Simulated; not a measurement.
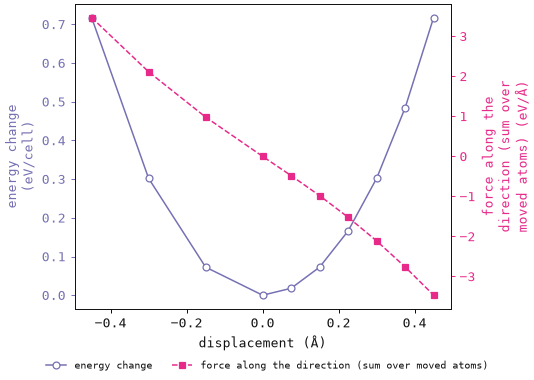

The figure shows the energy change and force along the direction (sum over moved atoms) against displacement for ZnO, space group P4_2/mnm (No. 136).

The given structure:
```
CELL_PARAMETERS angstrom
5.51349 0.00000 0.00000
0.00000 5.51349 0.00000
0.00000 0.00000 3.24250
ATOMIC_POSITIONS crystal
Zn 0.18208 0.18208 0.50000
Zn 0.81792 0.81792 0.50000
Zn 0.68208 0.31792 0.00000
Zn 0.31792 0.68208 0.00000
O 0.81797 0.18203 0.50000
O 0.18203 0.81797 0.50000
O 0.68203 0.68203 0.00000
O 0.31797 0.31797 0.00000
```

Calculation: one atom of a crystal moved along a line, all else fixed, by plane-wave density functional theory with PAW datasets, free energies less that of the undisturbed cell; scalar-relativistic. Level: PBEsol, no spin polarisation.

- wave cutoff: 420 eV
- k mesh: 6×6×8
- occupations: Gaussian
- smearing width: 0.05 eV
- k shift: (0, 0, 0) (mesh steps)
- start: relaxed
- moved atom: 1
- direction: (0.7071, −0.7071, 0) (Cartesian unit vector)

The points at displacement −0.3, 0.15 and 0.45 follow from computed ones by symmetry.

Q: Is the starting structure at a minimum along this coordinate?

A: Yes: the energy rises on both sides of the starting structure, which is therefore a minimum along this path.

Q: What does the force along the direction (sum over moved atoms) do across the range?

A: It falls from 3.47 eV/Å at displacement −0.450 Å to −3.47 eV/Å at 0.450 Å, and changes sign near 0.00 Å.

The computed values:

| displacement (Å) | energy change (eV/cell) | force along the direction (sum over moved atoms) (eV/Å) |
| --- | --- | --- |
| −0.450 | 0.7176 | 3.47 |
| −0.300 | 0.3020 | 2.11 |
| −0.150 | 0.0726 | 0.98 |
| 0.000 | 0.0000 | 0.00 |
| 0.075 | 0.0179 | −0.48 |
| 0.150 | 0.0726 | −0.98 |
| 0.225 | 0.1661 | −1.52 |
| 0.300 | 0.3020 | −2.11 |
| 0.375 | 0.4843 | −2.76 |
| 0.450 | 0.7176 | −3.47 |

Time and hardware: 7 of the runs behind this (PBEsol single point; inputs of 8 atoms) needed 9.8 to 30 s of wall time each (median 27 s), on 2 threads of Intel Xeon at 2.7 GHz. Launch command: `dft run input.yaml --threads 2 --pin off --max-ram 5120MiB --backend cpu --events-out ev --progress --plain --runs-dir out`. The hosts were shared, so the times are rough. The program was a development build.
